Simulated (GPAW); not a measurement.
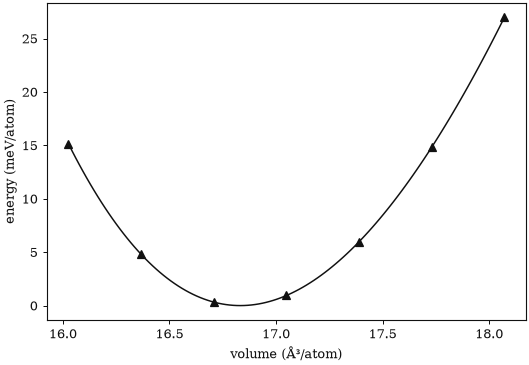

The plot gives the computed energy against volume.

Computed with GPAW 26.7.0: PAW DFT in plane waves, on a grid or in atomic orbitals, no spin polarisation; energies at scaled volumes of the given cell, shape and fractions fixed, counted from the fit's minimum, third-order Birch-Murnaghan fit. Level: PBE with D3(BJ).

> For which of these solids was it computed?
A. Ag, Fm-3m (No. 225)
B. BP, F-43m (No. 216)
C. InP, F-43m (No. 216)

A, Ag: energy from 0.33 meV/atom to 26.99 meV/atom, V0 16.83 Å³/atom, B0 112 GPa. The others give: InP, energy from 0.25 meV/atom to 31.42 meV/atom, V0 25.49 Å³/atom, B0 66.1 GPa; BP, energy from 0.03 meV/atom to 33.71 meV/atom, V0 11.48 Å³/atom, B0 170 GPa.

Cost: 3 timed runs behind this (PBE+D3(BJ) equation of state) needed 52 to 91 s of wall time each, on one thread of various Arm Neoverse and Intel Xeon processors. The hosts were shared, so the times are rough.
